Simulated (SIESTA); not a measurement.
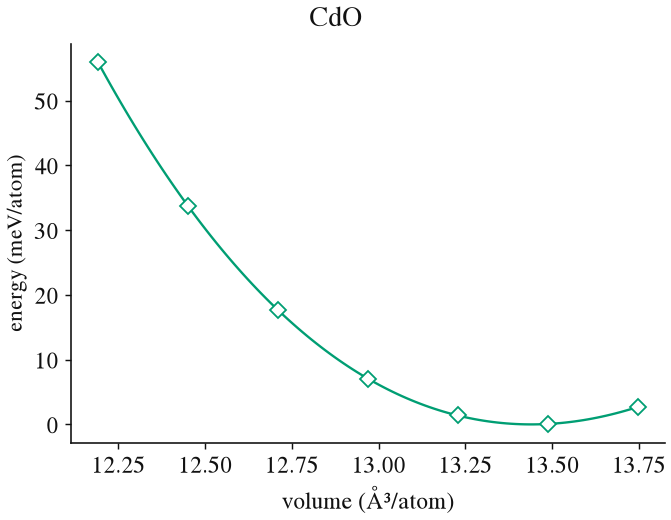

Computed with SIESTA 5.4.2: DFT in numerical atomic orbitals with pseudopotentials, no spin polarisation; energies at scaled volumes of the given cell, shape and fractions fixed, counted from the fit's minimum, third-order Birch-Murnaghan fit. Level: PBE with D3.

- k mesh: 10×10×10
- occupations: Fermi–Dirac
- smearing width: 0.05 eV
- potentials: PseudoDojo 0.4 standard NC
- program settings: basis DZP, mesh cutoff 800 Ry

Cell as given: a = 3.323 Å, b = 3.323 Å, c = 3.323 Å, α = 60.00°, β = 60.00°, γ = 60.00°; 2 atoms.

Figure. Energy against volume for CdO, space group Fm-3m (No. 225).

A third-order Birch–Murnaghan fit gives V0 = 13.44 Å³/atom, B0 = 128 GPa and B′ = 4.7. The energy is 55.95 meV/atom at volume 12.19 Å³/atom and 2.71 meV/atom at 13.75 Å³/atom; the lowest computed point is at volume 13.49 Å³/atom (0.04 meV/atom).

Cost: the PBE+D3 equation of state behind this (2 atoms in its input) took 3.1 min (wall time) on one thread of Arm Neoverse V1. The host was shared, so the time is rough.
